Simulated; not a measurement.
# Single-point calculation, with input and output: C (part 1 of 2)

The run: single-point calculation of C (slab, 36 atoms in the cell). Method and program: DFT PBEsol, scalar-relativistic, plane waves, PAW, no spin polarisation.

The structure derives from an entry of the Crystallography Open Database. It belongs to a series of runs on one base structure; here: (1 1 0) slab cut from the bulk. Figures and captions count atoms from 1; the log counts them from 0 in places.

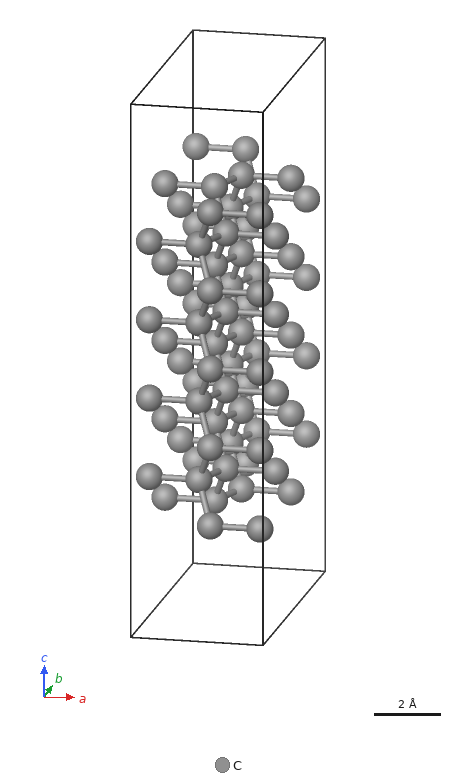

Fig. 1: The structure as given in the input (ball-and-stick view of the 1 × 2 repeat of the cell, with the vacuum cut short, seen slightly off an axis). An atom can appear more than once, as a periodic image. Near neighbours in the periodic cell (some may lie outside the picture): C has 3 C at 1.53 to 1.56 Å; C has 4 C at 1.53 to 1.56 Å.

**Summary**

```tsv
quantity	value
outcome	converged
electrons treated	144
free energy	−8867.0713 eV
vacuum level above the Fermi level, top face	5.95 eV
vacuum level above the Fermi level, bottom face	5.95 eV
Fermi energy	2.813 eV
gap on the k-point mesh	0.64 eV
work function (upper face)	5.95 eV
largest force (length of the vector)	5.904 eV/Å
hardware	4 threads of AMD EPYC (Zen 3), 32 GiB of memory available, shared host
wall time	24 s (CPU time 91 s)
peak memory	1.5 GiB
```

**Notes**

Warnings of the run: the exchange-correlation potential is rough where the density is thin.

**Input file**
```yaml
crystal:
  lattice:
    - [4.1608356803, 0.0, 0.0]
    - [0.0, 4.3280744828, 0.0]
    - [0.0, 0.0, 24.9952598709]
  atoms:
    - { symbol: C, position: [0.9371983404, 0.1666666667, 0.3000568923] }
    - { symbol: C, position: [0.4371983404, 0.8333333333, 0.3000568923] }
    - { symbol: C, position: [0.5628016596, 0.1666666667, 0.3000568923] }
    - { symbol: C, position: [0.0628016596, 0.8333333333, 0.3000568923] }
    - { symbol: C, position: [0.9371983404, 0.6666666667, 0.3500426693] }
    - { symbol: C, position: [0.4371983404, 0.3333333333, 0.3500426693] }
    - { symbol: C, position: [0.5628016596, 0.6666666667, 0.3500426693] }
    - { symbol: C, position: [0.0628016596, 0.3333333333, 0.3500426693] }
    - { symbol: C, position: [0.9371983404, 0.1666666667, 0.4000284462] }
    - { symbol: C, position: [0.4371983404, 0.8333333333, 0.4000284462] }
    - { symbol: C, position: [0.5628016596, 0.1666666667, 0.4000284462] }
    - { symbol: C, position: [0.0628016596, 0.8333333333, 0.4000284462] }
    - { symbol: C, position: [0.9371983404, 0.6666666667, 0.4500142231] }
    - { symbol: C, position: [0.4371983404, 0.3333333333, 0.4500142231] }
    - { symbol: C, position: [0.5628016596, 0.6666666667, 0.4500142231] }
    - { symbol: C, position: [0.0628016596, 0.3333333333, 0.4500142231] }
    - { symbol: C, position: [0.9371983404, 0.1666666667, 0.5] }
    - { symbol: C, position: [0.4371983404, 0.8333333333, 0.5] }
    - { symbol: C, position: [0.5628016596, 0.1666666667, 0.5] }
    - { symbol: C, position: [0.0628016596, 0.8333333333, 0.5] }
    - { symbol: C, position: [0.9371983404, 0.6666666667, 0.5499857769] }
    - { symbol: C, position: [0.4371983404, 0.3333333333, 0.5499857769] }
    - { symbol: C, position: [0.5628016596, 0.6666666667, 0.5499857769] }
    - { symbol: C, position: [0.0628016596, 0.3333333333, 0.5499857769] }
    - { symbol: C, position: [0.9371983404, 0.1666666667, 0.5999715538] }
    - { symbol: C, position: [0.4371983404, 0.8333333333, 0.5999715538] }
    - { symbol: C, position: [0.5628016596, 0.1666666667, 0.5999715538] }
    - { symbol: C, position: [0.0628016596, 0.8333333333, 0.5999715538] }
    - { symbol: C, position: [0.9371983404, 0.6666666667, 0.6499573307] }
    - { symbol: C, position: [0.4371983404, 0.3333333333, 0.6499573307] }
    - { symbol: C, position: [0.5628016596, 0.6666666667, 0.6499573307] }
    - { symbol: C, position: [0.0628016596, 0.3333333333, 0.6499573307] }
    - { symbol: C, position: [0.9371983404, 0.1666666667, 0.6999431077] }
    - { symbol: C, position: [0.4371983404, 0.8333333333, 0.6999431077] }
    - { symbol: C, position: [0.5628016596, 0.1666666667, 0.6999431077] }
    - { symbol: C, position: [0.0628016596, 0.8333333333, 0.6999431077] }
basis:
  ecutwfc: 420
kpoints:
  mp_grid: { grid: [7, 6, 1] }
hamiltonian:
  xc: pbesol
scf:
  occupations: { method: gaussian, width: 0.05 }
output:
  forces: true
  stress: true
  eigenvalues: true
  write_density: true
  write_potential: true
  elf: true
  volumetric_format: npy
efield:
  axis: 3
  dipole_correction: true
  ramp_width: 0.04
```

Launch command:
```bash
dft run input.yaml --threads 4 --pin off --max-ram 10240MiB --backend cpu --events-out ev --progress --plain --runs-dir out
```

**What the program printed**
```
Engine: dft, x86_64-unknown-linux-gnu
Pseudopotentials: kind: paw
Pseudopotential: C, paw, valence charge 4, recommended cutoff 420 eV (normal), C.paw
Functional definition: PBEsol
  exchange = pbesol_x
  correlation = pbesol_c
Crystal: 36 atoms, lattice volume = 450.125 Å³
Basis set: ecut = 420 eV, 8741 PW (Γ), exchange–correlation on 60×60×360 points (8 copies of the dense FFT grid, shifted against one another)
Bands: 108, of which v1, the nominal top of the filled ones, is band 72 counted from 1 (71 counted from 0)
Symmetry: 4 space group operations
k-points: 16 of 42
Non-local potential: C, projectors of the file, l = 0: 2, l = 1: 2, l = 2: 1
PAW form: soft (Blöchl's): semilocal exchange-correlation on the pseudo side does not see the compensation charge
PAW frozen core: C, regenerated for the run's functional, and the local potential with it (the file was generated under x = pbe(κ = 0.804, μ = 0.2195149727645171), c = pbe(β = 0.06672455060314922))
PAW one-centre angular grid: C, 110 points (default); XC on 64 Gauss nodes
Initial density: superposition of atomic densities (neutral atoms: chi_scale 0, normalization atom), corrected by the library's trained network
Initial wavefunctions: pseudopotential atomic-orbital guess
Functional: x = pbesol(κ = 0.804, μ = 0.12345679012345678), c = pbesol(β = 0.046)
SCF iter   1: F=—  HF=-8867.496411 eV  |F-HF|=—  |Δ(HF+E_count)|=         —  Δρ=1.12e-2  dr2=3.15e0  ethr=1.77e-3  p=0.000 e·Å  D=2.70e-13 V/Å  ΔV_dip=-0.00 eV  dr2_dipole=2.08e-8  V_vac-E_F(+/−)=4.82/4.82 eV  ⟨swp⟩=14.3  Hψ=13514  notcnv=0  defer=245
efield: sawtooth ramp at fractional position 0.9800 (placed from the atoms, in the widest stretch of the axis that holds none; the zero of the levels goes with the place), width 0.0400; the density the first Hamiltonian is built on has a dipole p = 0.000 e·Å; the dipole correction subtracts the counter field D = 2.70e-13 V/Å, which shifts the + side's vacuum level by -0.00 eV against the − side's; the planar-averaged density in the ramp window peaks in size at 6.5e-5 e/Å³
preconditioner: auto → LDOS  [insulator: Δε(μ)=0.121 eV  Ē_g=15.459 eV  σ=0.050 eV  W_gap=0.67  n_scr=96 (ndim 8)  ℏωp=21.0 eV  f_vac=0.477  D(μ)=1.64/eV (n_scr^D=6)  ε∞_Penn≈2.8  β→1.0]
SCF iter   2: F=—  HF=-8867.173365 eV  |F-HF|=—  |Δ(HF+E_count)|=   3.23e-1  Δρ=6.50e-3  dr2=4.38e-1  ethr=1.77e-3  p=0.000 e·Å  D=1.30e-5 V/Å  ΔV_dip=-0.00 eV  dr2_dipole=1.24e-9  V_vac-E_F(+/−)=6.13/6.13 eV  ⟨swp⟩=2.6  Hψ=2549  notcnv=0  defer=502
preconditioner: auto → Resta (q_TF=auto, 2.256 Å⁻¹)  ε∞=2.8  [insulator: Δε(μ)=0.776 eV  Ē_g=15.717 eV  σ=0.050 eV  W_gap=1.00  n_scr=96 (ndim 8)  ℏωp=21.0 eV  f_vac=0.479  D(μ)=0.00/eV (n_scr^D=0)  ε∞_Penn≈2.8  vacuum switching on, ρ_ref=1.8e-2 e/Å³  β→0.5]
SCF iter   3: F=—  HF=-8867.076453 eV  |F-HF|=—  |Δ(HF+E_count)|=   9.69e-2  Δρ=2.14e-3  dr2=3.05e-2  ethr=3.04e-4  p=0.000 e·Å  D=2.13e-5 V/Å  ΔV_dip=-0.00 eV  dr2_dipole=1.28e-8  V_vac-E_F(+/−)=5.93/5.93 eV  ⟨swp⟩=2.1  Hψ=2509  notcnv=0  defer=506
SCF iter   4: F=—  HF=-8867.071227 eV  |F-HF|=—  |Δ(HF+E_count)|=   5.23e-3  Δρ=7.21e-4  dr2=1.36e-3  ethr=2.12e-5  p=0.000 e·Å  D=5.84e-7 V/Å  ΔV_dip=-0.00 eV  dr2_dipole=8.81e-10  V_vac-E_F(+/−)=5.91/5.91 eV  ⟨swp⟩=2.6  Hψ=2563  notcnv=0  defer=506
SCF iter   5: F=—  HF=-8867.071180 eV  |F-HF|=—  |Δ(HF+E_count)|=   4.76e-5  Δρ=1.33e-4  dr2=2.23e-4  ethr=9.44e-7  p=0.000 e·Å  D=8.50e-6 V/Å  ΔV_dip=-0.00 eV  dr2_dipole=4.41e-9  V_vac-E_F(+/−)=5.94/5.94 eV  ⟨swp⟩=3.0  Hψ=3103  notcnv=0  defer=506
SCF iter   6: F=—  HF=-8867.071156 eV  |F-HF|=—  |Δ(HF+E_count)|=   2.38e-5  Δρ=2.80e-5  dr2=4.74e-6  ethr=1.55e-7  p=-0.000 e·Å  D=-1.18e-5 V/Å  ΔV_dip=0.00 eV  dr2_dipole=9.67e-9  V_vac-E_F(+/−)=5.95/5.95 eV  ⟨swp⟩=2.6  Hψ=2202  notcnv=0  defer=506
SCF iter   7: F=—  HF=-8867.071250 eV  |F-HF|=—  |Δ(HF+E_count)|=   9.42e-5  Δρ=8.44e-6  dr2=5.19e-7  ethr=3.29e-9  p=0.000 e·Å  D=1.30e-5 V/Å  ΔV_dip=-0.00 eV  dr2_dipole=1.13e-8  V_vac-E_F(+/−)=5.95/5.95 eV  ⟨swp⟩=2.8  Hψ=2824  notcnv=0  defer=506
SCF iter   8: F=-8867.071250 eV  HF=-8867.071250 eV  |F-HF|=2.88e-8  |Δ(HF+E_count)|=   8.37e-8  Δρ=2.53e-6  dr2=4.67e-8  ethr=6.94e-11  p=-0.000 e·Å  D=-1.44e-5 V/Å  ΔV_dip=0.00 eV  dr2_dipole=1.42e-8  V_vac-E_F(+/−)=5.95/5.95 eV  ⟨swp⟩=29.9  Hψ=21501  notcnv=0
SCF 1 converged in 8 iterations: F = -8867.071250 eV  dr2 = 4.67e-8
  greatest PAW one-centre occupation: 0.646 electrons in one spin orbital (limit 2), on the C atom at site 31 (counted from 0), in its partial waves of l = 0
```

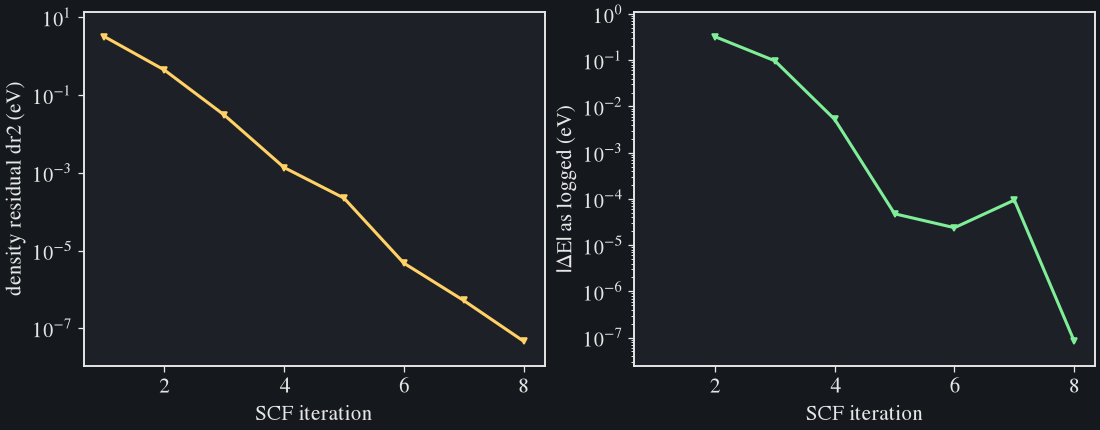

Fig. 2: Convergence of the self-consistent field: density residual dr2 and size of the energy change against the SCF iteration. The residual falls at every step.

```
WARN: The output density's exchange-correlation potential varies sharply where the density is thin. Do not read a vacuum level from v_tot or v_xc, or from such a field of the output density. On a cell that repeats whose density bears no net charge and no dipole along the vacuum's axis use v_es (v_loc + v_h of the components); under efield.dipole_correction with no amplitude use v_es + v_field, which holds any external_charges[].barrier, or the levels of the report's work_function block, which leave it out; under a non-zero efield.amplitude the vacuum is tilted and has no level; on a cell that repeats and bears such a dipole with no correction it is tilted too, and efield.dipole_correction with no amplitude gives each side of its ramp a level where efield: is served; in a cell that repeats whose density bears a net charge (total_charge, or a fill off its count) it is curved and has none; of a slab under crystal.periodic whose density bears no net charge use v_es, which has a level on each side, short of where the two are joined; of another it falls or rises all the way out and has none; of a slab beside external_charges read slab_vacuum_level instead, which it has where they leave it neutral. The grid or the basis barely resolves most such structure, and the values can differ between equally converged runs; as a rule a tighter scf.convergence.dr2_threshold does not remove it. Where the density itself ripples (under the LDA too) a higher basis.ecutwfc lessens it. The files hold the spikes' plane waves up to the density's cutoff. Files: v_tot_of_output_density and the like, and their columns of v_z.tsv (output.write_potential); v_xc_of_output_density and the like, and their columns of v_comp_z.tsv (output.write_potential_components). Measured: with its Gaussian average of σ = 0.25 Å subtracted twice, the exchange-correlation potential is over 0.1 eV at 458 of the grid points where the equally averaged density (valence and model cores) is under 1e-3 e/Å³, and 0.198 eV at the most among them, at an averaged density of 7.0e-8 e/Å³. The input density's (outcome.potential() and, of a run that writes arrays, v_tot and v_xc) is over 0.1 eV, so measured, at 64 points of its own thin density, 0.215 eV at the most. See output.write_potential in the manual, Limitations
SCF converged after 8 iterations
Free energy (F): -8867.071250 eV
Harris-Foulkes:  -8867.071250 eV  (|F-HF|=2.88e-8)
Internal energy: -8867.071250 eV  (E = F + TS)
E sigma→0 (E₀):  -8867.071250 eV
Fermi energy:    2.812687 eV
Dipole field:    D = 0.000092 V/Å  (p = 0.000230 e·Å, saw-weighted, corrected)
Work function:   Φ+ = 5.9506 eV   Φ− = 5.9529 eV
Levels:          The Fermi level and band energies are counted from a zero that moves with the ramp; work functions are not
--- Per-component energies (eV) ---
  E_band       = -864.394132
  E_kinetic    = 3264.861444
  E_local      = -133419.055748  (includes V_loc(G=0)·N_el)
  E_nonlocal   = 961.458577
  E_hartree    = 65356.671464
  E_xc         = -1724.668483
  E_vxc        = -2146.113475  (∫ρ·V_xc dr)
  E_paw        = -3427.903822  (= ΣΔE_a)
  E_vpaw       = -238.902712  (= ΣTr[D̂ρ^β])
  E_aug_tail   = 0.000313  (compensation charges beyond the density's cutoff)
  E_efield     = 0.000000  (sawtooth field / dipole correction)
  E_vefield    = 0.000000  (∫n·V_field dr)
  E_ewald      = 60120.805386
  E_core_change = 0.759618  (= ΣΔE_core)
  E_smearing   = -0.000000  (= −TS)
  E_closure    = -0.000000  (closes the sum)
  Σ components = -8867.071250   (vs F -8867.071250, Δ=0.00e0)
```
